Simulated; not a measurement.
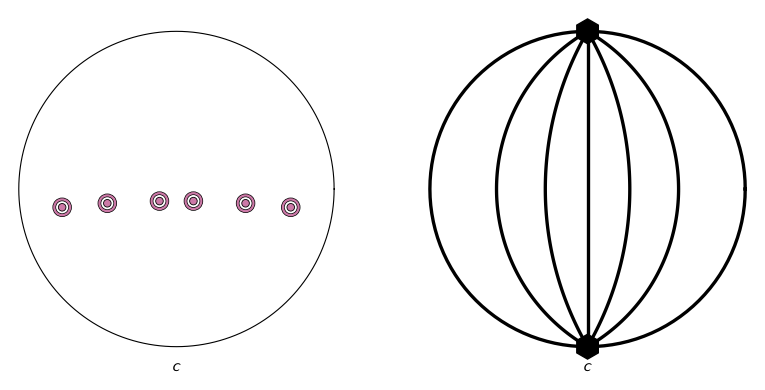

Stereographic projection: filled dots lie in the upper hemisphere, open rings in the lower; heavy lines are mirror planes (a heavy rim: a mirror in the plane of the page); lens, triangle, square and hexagon are 2-, 3-, 4- and 6-fold axes, a lens in an open square is −4, a triangle in an open hexagon −6; thin dashed diameters join the ends of axes that lie in the page; a small open circle marks inversion. The b axis points at the viewer. Left: one general form; right: the symmetry elements. Computed from the symmetry operations of a computed or model structure of composition InP.

### Identify the point group and its elements.

6mm (C6v), order 12, hexagonal system: one sixfold axis, six mirror planes.

### Which physical properties does it allow?

It is not centrosymmetric; polar, so pyroelectricity and piezoelectricity are allowed; it is not chiral.

Cost: a run of the PBE single point behind this (16 atoms in its input) needed 0.95 s on 4 threads of Arm Neoverse V2, with a peak memory of 0.48 GiB. The host was shared with other jobs. The program was a development build.
